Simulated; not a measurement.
Consider GaSb.

```
Ga Sb
1.0
     2.15275    3.72867    0.00000
     4.30550    0.00000    0.00000
     1.43517    1.24289  -14.20279
Ga Sb
4 4
Direct
  0.63550 0.48442 0.09350
  0.46883 0.40108 0.59350
  0.88550 0.77608 0.34350
  0.71883 0.69275 0.84350
  0.36448 0.34891 0.90655
  0.53115 0.43224 0.40655
  0.94782 0.80724 0.15655
  0.78115 0.72391 0.65655
```

Space group P1; a cell that goes back to a database of computed crystals (as listed there, or changed since), not necessarily the ambient phase; not relaxed (largest force 0.8 eV/Å); PAW files of the earlier set (soft_1).

The calculation used an electronic-structure code, DFT PBEsol, scalar-relativistic, plane waves, PAW.

What will maps of the valence pseudo-density and electron localisation function show?

Ga–Sb (2.64 Å): ρ is about 0.42 e/Å³ halfway; the ELF peaks at about 0.70 between the atoms.

Does the calculation give a band gap?

It is gapless in this calculation (a metal or semimetal).

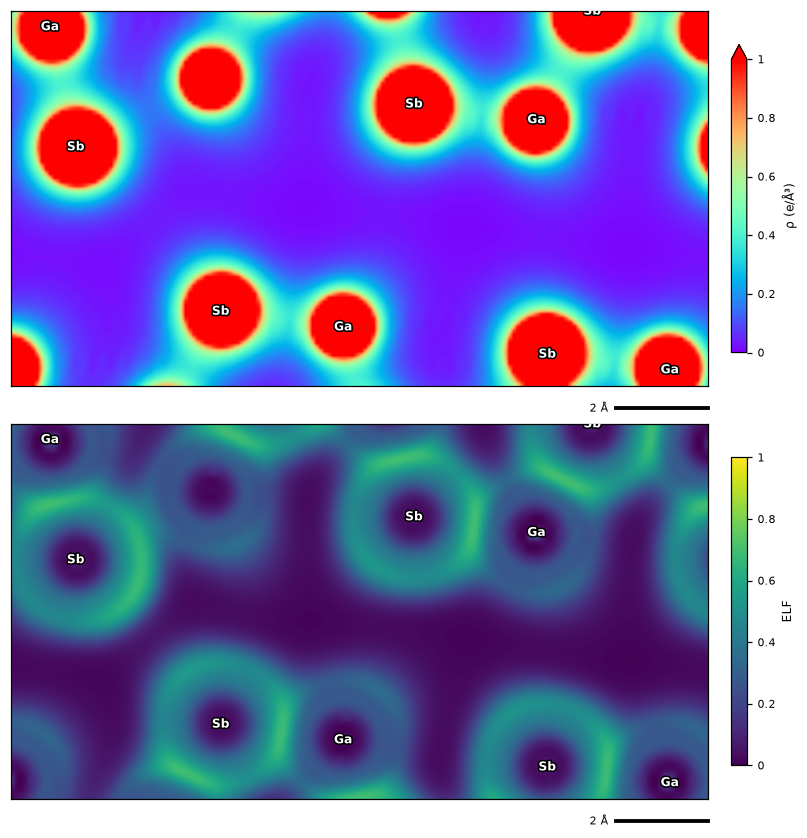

Computed valence pseudo-density and electron localisation function on the (11̄0) plane of the conventional cell, in this order. Atoms just off the plane (Ga, 0.3 Å away) can leave unmarked features too.

The density is the valence pseudo-density of a PAW calculation; it isn't the true density close to the nuclei.

Timing: the PBEsol single point behind this (8 atoms in its input) took 2.5 min of wall time on 4 threads of Arm Neoverse N1, with a peak memory of 1.7 GiB. Command: `dft run input.yaml --threads 4 --pin off --max-ram 8192MiB --backend cpu --events-out ev --progress --plain --runs-dir out`. The host was shared with other jobs. The program was a development build.
